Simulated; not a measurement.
**Energy of GaN along a strain of the cell**

System: GaN (I-4m2, 2 atoms in the cell).
Method: DFT r2SCAN, scalar-relativistic, plane waves, PAW, no spin polarisation.

The 5 runs differ only in the geometry, by a strain of the cell at fixed fractional positions. Against run 3, the strain is εxx = η and εyy = η. The structure derives from a Materials Project entry.

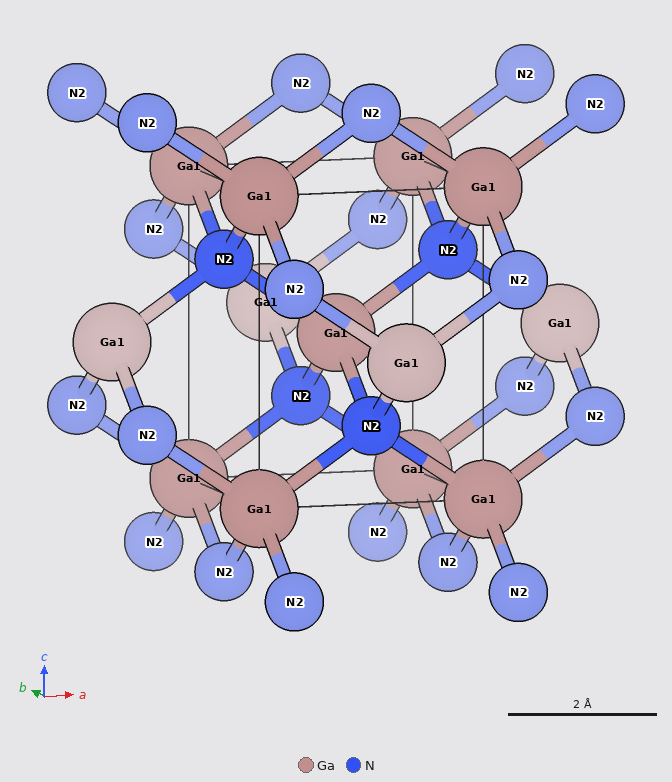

Figure 1. The structure of run 3 (ball-and-stick view of the cell 2 times as large as that of the calculation, set on its symmetry axes, seen slightly off an axis; neighbours outside the cell are drawn fainter; atoms are numbered from 1 in the order of the input).

**Input of run 3**
```yaml
crystal:
  lattice:
    - [0.0, 2.2535006075, 2.1408255771]
    - [2.2535006075, 0.0, 2.1408255771]
    - [2.2535006075, 2.2535006075, 0.0]
  atoms:
    - { symbol: Ga, position: [0.0, 0.0, 0.0] }
    - { symbol: "N", position: [0.75, 0.75, 0.75] }
basis:
  ecutwfc: 500
kpoints:
  mp_grid: { grid: [10, 10, 10] }
hamiltonian:
  xc: r2scan
scf:
  occupations: { method: gaussian, width: 0.05 }
output:
  forces: true
  stress: true
  eigenvalues: true
```

Lattice vectors (Å) and fractional positions of run 3:
```
   0.000000    2.253501    2.140826
   2.253501    0.000000    2.140826
   2.253501    2.253501    0.000000
Ga  0.000000  0.000000  0.000000
N   0.750000  0.750000  0.750000
```

Run 4 differs from it as follows:
```diff
-    - [0.0, 2.2535006075, 2.1408255771]
-    - [2.2535006075, 0.0, 2.1408255771]
-    - [2.2535006075, 2.2535006075, 0.0]
+    - [0.0, 2.3098381227, 2.1408255771]
+    - [2.3098381227, 0.0, 2.1408255771]
+    - [2.3098381227, 2.3098381227, 0.0]
```

**Results, with one run withheld**

```csv
run,strain parameter η (%),"free energy per atom, from the lowest run given (meV)",pressure (GPa),gap on the mesh (eV)
1,−5.0000,149.03,39.83,3.16
2,−2.5000,48.97,23.07,2.73
3,0.0000,0.00,9.56,2.32
4,2.5000,?,?,?
5,5.0000,26.04,−9.80,1.54
```

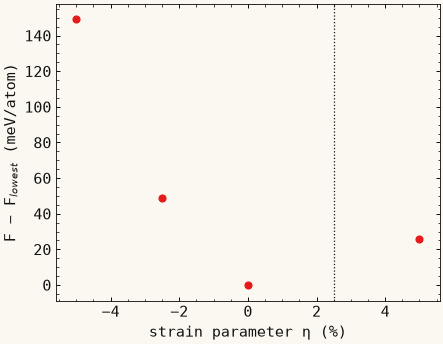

Figure 2. Free energy per atom of the runs given; the dotted line marks run 4.

Estimate the energy of run 4 from the others.

A quadratic polynomial in the coordinate, fitted to the 4 runs given, misses them by at most 2.13 meV per atom. With x = η + 0.6250, it reads F = 7.4112 − 16.636 x + 3.5547 x² (meV per atom). At run 4 it gives −9.86 meV per atom, and the run itself gives −5.44. The fit has its minimum at η = 1.7150 %. The gap on the mesh goes, without turning, from 3.16 eV in run 1 to 1.54 eV in run 5; run 4 has 1.92 eV. These are gaps of this functional on this mesh, which can miss the band edges; they aren't the measured gap.

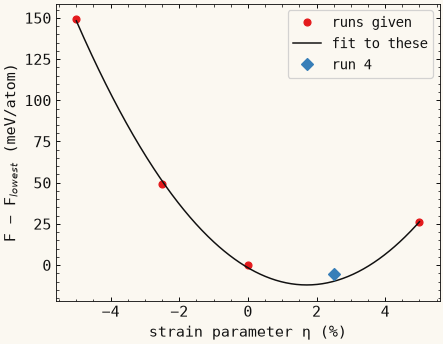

Figure 3. The fit and the withheld run.

**Output, shortened to warnings, some set-up lines, iterations and results (run 4)**
```
Basis set: ecut = 500 eV, 583 PW (Γ), exchange–correlation on 96×96×96 points (64 copies of the dense FFT grid, shifted against one another)
Symmetry: 8 space group operations
k-points: 102 of 1000 (time reversal used)
Initial density: superposition of atomic densities (neutral atoms: chi_scale 0, normalization atom), corrected by the library's trained network
[...]
SCF iter   1: F=—  HF=-4176.309458 eV  |F-HF|=—  |Δ(HF+E_count)|=         —  Δρ=1.24e-2  dr2=1.35e-2  dr2_τ=9.33e-2  ethr=1.77e-3  ⟨swp⟩=4.8  Hψ=6737  notcnv=0
SCF iter   2: F=—  HF=-4176.340494 eV  |F-HF|=—  |Δ(HF+E_count)|=   3.10e-2  Δρ=4.55e-3  dr2=2.93e-3  dr2_τ=1.05e-4  ethr=7.50e-5  ⟨swp⟩=2.0  Hψ=3468  notcnv=0
SCF iter   3: F=—  HF=-4176.340575 eV  |F-HF|=—  |Δ(HF+E_count)|=   8.04e-5  Δρ=3.15e-3  dr2=7.43e-4  dr2_τ=6.28e-5  ethr=1.63e-5  ⟨swp⟩=2.0  Hψ=2513  notcnv=0
SCF iter   4: F=—  HF=-4176.340662 eV  |F-HF|=—  |Δ(HF+E_count)|=   8.74e-5  Δρ=7.59e-4  dr2=1.03e-4  dr2_τ=3.13e-5  ethr=4.13e-6  ⟨swp⟩=3.0  Hψ=2249  notcnv=0
SCF iter   5: F=—  HF=-4176.340652 eV  |F-HF|=—  |Δ(HF+E_count)|=   1.02e-5  Δρ=1.43e-4  dr2=4.51e-6  dr2_τ=2.51e-7  ethr=5.71e-7  ⟨swp⟩=2.1  Hψ=1732  notcnv=0
SCF iter   6: F=—  HF=-4176.340651 eV  |F-HF|=—  |Δ(HF+E_count)|=   1.22e-6  Δρ=9.77e-5  dr2=2.12e-6  dr2_τ=1.20e-7  ethr=2.51e-8  ⟨swp⟩=2.0  Hψ=2006  notcnv=0
SCF iter   7: F=—  HF=-4176.340651 eV  |F-HF|=—  |Δ(HF+E_count)|=   2.90e-7  Δρ=4.69e-5  dr2=4.94e-7  dr2_τ=5.30e-9  ethr=1.18e-8  ⟨swp⟩=1.0  Hψ=1326  notcnv=0
SCF iter   8: F=-4176.340651 eV  HF=-4176.340651 eV  |F-HF|=1.46e-8  |Δ(HF+E_count)|=   9.08e-8  Δρ=9.91e-6  dr2=2.31e-8  dr2_τ=1.95e-10  ethr=5.56e-10  ⟨swp⟩=2.9  Hψ=4638  …
SCF 1 converged in 8 iterations: F = -4176.340651 eV  dr2 = 2.31e-8
SCF converged after 8 iterations
Free energy (F): -4176.340651 eV
Harris-Foulkes:  -4176.340651 eV  (|F-HF|=1.46e-8)
Internal energy: -4176.340651 eV  (E = F + TS)
E sigma→0 (E₀):  -4176.340651 eV
Fermi energy:    10.569726 eV
--- Per-component energies (eV) ---
  E_band       = -16.052429
  E_kinetic    = 246.808494
  E_local      = -1949.701583  (includes V_loc(G=0)·N_el)
  E_nonlocal   = 476.371239
  E_hartree    = 899.186296
  E_xc         = -121.662618
  E_vxc        = -143.485070  (∫ρ·V_xc dr)
  E_paw        = -2137.254878  (= ΣΔE_a)
  E_vpaw       = -452.259506  (= ΣTr[D̂ρ^β])
  E_aug_tail   = -0.000024  (compensation charges beyond the density's cutoff)
  E_vtau       = 7.843158  (kinetic-family band-sum trace: ∫τ·v_τ [+ j·A + Jᵃ·Aᵃ] dr)
  E_ewald      = -1589.404942
  E_core_change = -0.682634  (= ΣΔE_core)
  E_smearing   = -0.000000  (= −TS)
  E_closure    = -0.000000  (closes the sum)
  Σ components = -4176.340651   (vs F -4176.340651, Δ=0.00e0)
--- Forces (eV/Å), atoms counted from 1 ---
  atom   1  Ga     0.00000000     0.00000000     0.00000000
  atom   2  N     -0.00000000    -0.00000000    -0.00000000
  max |Σ_I F_I| component: 4.16e-17 eV/Å
--- Stress (GPa, compression-positive) ---
       -4.042504      -0.000000       0.000000
        0.000000      -4.042504      -0.000000
       -0.000000      -0.000000       4.367217
  P = ⅓ Tr σ = -1.2393 GPa (-12.393 kbar)
```

Time and hardware: 5 timed runs behind this (r2SCAN single point; inputs of 2 atoms) needed 1.7 to 3.6 s of wall time each (median 3.3 s), on one thread (processor not recorded). The program was a development build.
